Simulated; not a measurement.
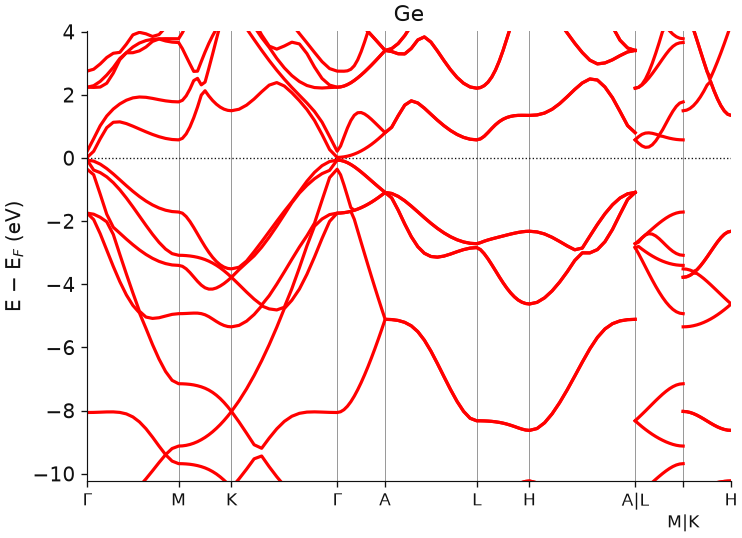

Band structure. Energies are counted from the Fermi level.

System: hexagonal-diamond (lonsdaleite-type) Ge, space group P6_3/mmc (No. 194), 4 atoms in the cell.

```cif
data_structure
_symmetry_space_group_name_H-M 'P6_3/mmc'
_symmetry_Int_Tables_number 194
_cell_length_a 3.9976
_cell_length_b 3.9976
_cell_length_c 6.5994
_cell_angle_alpha 90.000
_cell_angle_beta 90.000
_cell_angle_gamma 120.000
_cell_volume 91.33
loop_
_atom_site_label
_atom_site_type_symbol
_atom_site_symmetry_multiplicity
_atom_site_Wyckoff_symbol
_atom_site_fract_x
_atom_site_fract_y
_atom_site_fract_z
_atom_site_occupancy
Ge1 Ge 4 f 0.33333 0.66667 0.93710 1
```

r2SCAN, built-in PAW, no spin polarisation, no spin-orbit coupling, 8×8×4 k mesh, 500 eV cutoff, Fermi-Dirac smearing of 0.05 eV.

Question: Read off the fundamental gap and say whether it is direct.

Answer: The material is gapped. The gap along this path is 0.09 eV and direct: both edges lie at Γ. It is not wide against the smearing used.

Question: How much do the top valence band and the lowest conduction band disperse along the path?

Answer: The top valence band spans 3.5 eV and the lowest conduction band 2.5 eV.

Question: What are the direct gaps at K, L and A?

Answer: The direct gaps are 5.01 eV at K, 3.29 eV at L and 1.89 eV at A.

Question: How many bands meet at the valence-band top?

Answer: Two bands meet at the valence-band top at Γ: it is doubly degenerate (spin aside).

Spin-orbit coupling is left out, which matters for Ge. The PAW data sets were made with another functional. LDA, GGA and most meta-GGA functionals understate gaps. This isn't the form of Ge at room conditions, which is diamond.

Time and hardware: a run of the r2SCAN band structure behind this (4 atoms in its input) took 16 s of wall time on 2 threads of Intel Xeon at 2.7 GHz, with a peak memory of 0.65 GiB. Command: `dft run input.yaml --threads 2 --pin off --max-ram 5632MiB --backend cpu --events-out ev --progress --plain --runs-dir out`. The host was shared, and the program was a development build.
